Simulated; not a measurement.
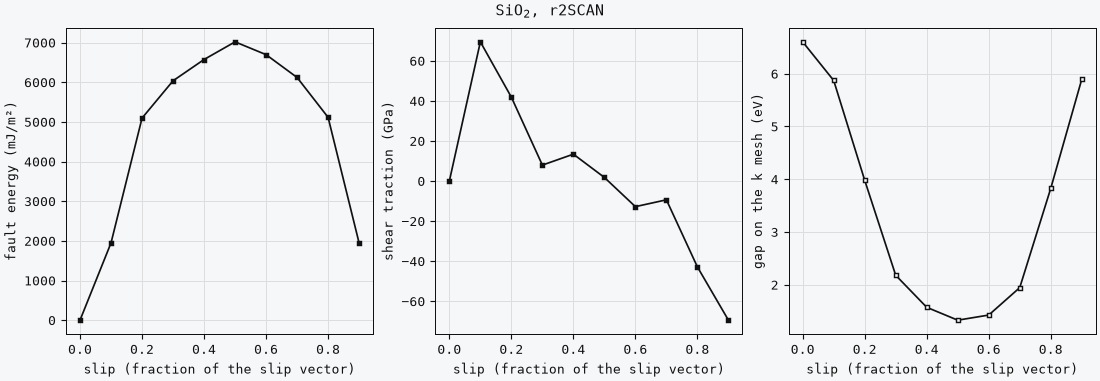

Fault energy, shear traction and gap on the k mesh against slip for SiO₂, space group P3_121 (No. 152).

The highest fault energy among the points, the barrier to rigid slip along this vector, is 7020 mJ/m² at slip 0.5; no local minimum, hence no metastable fault, shows among the points. The shear traction goes from 0 GPa at slip 0.0 to −69 GPa at 0.9, not monotonically, with a high of 69 GPa at 0.1. The gap on the k mesh stays open and runs from 6.604 eV at slip 0.0 to 5.895 eV at 0.9, with its least value, 1.328 eV, at 0.5. The spacing at cut is 0.641 Å.

How it was computed, with an electronic-structure code: rigid slide of a crystal across a plane by tilting cell vector c, one fault a cell, unrelaxed, by plane-wave density functional theory with PAW datasets, free energies less that of the undisturbed cell; scalar-relativistic. Level: r2SCAN, no spin polarisation.

- wave cutoff: 500 eV
- k mesh: 5×5×2
- occupations: Gaussian
- smearing width: 0.05 eV
- k shift: (0, 0, 0) (mesh steps)
- start: relaxed
- height of the cut: 0 (fraction of cell vector c)
- slip vector: (1, -1) (multiples of cell vectors a and b)

The given structure:
```
CELL_PARAMETERS angstrom
-4.92497 0.00000 0.00000
-2.46248 -4.26515 0.00000
0.00000 0.00000 10.83494
ATOMIC_POSITIONS crystal
Si 0.53065 0.00000 0.80377
Si 0.53065 0.00000 0.30377
Si 0.46935 0.53065 0.97043
Si 0.46935 0.53065 0.47043
Si 0.00000 0.46935 0.13710
Si 0.00000 0.46935 0.63710
O 0.85501 0.73160 0.74457
O 0.85501 0.73160 0.24457
O 0.41339 0.85501 0.91123
O 0.41339 0.85501 0.41123
O 0.73160 0.41339 0.07790
O 0.73160 0.41339 0.57790
O 0.14499 0.58661 0.02963
O 0.14499 0.58661 0.52963
O 0.58661 0.26840 0.86297
O 0.58661 0.26840 0.36297
O 0.26840 0.14499 0.69630
O 0.26840 0.14499 0.19630
```

Limits of the calculation: odd k mesh can miss points on the zone edge.

Run times: 10 of the runs behind this (r2SCAN single point; inputs of 18 atoms) took 17 to 65 s of wall time each (median 47 s), on 2 threads of Arm Neoverse V1. Launch command: `dft run input.yaml --threads 2 --pin off --max-ram 5120MiB --backend cpu --events-out ev --progress --plain --runs-dir out`. The hosts were shared, so the times are rough. The program was a development build.
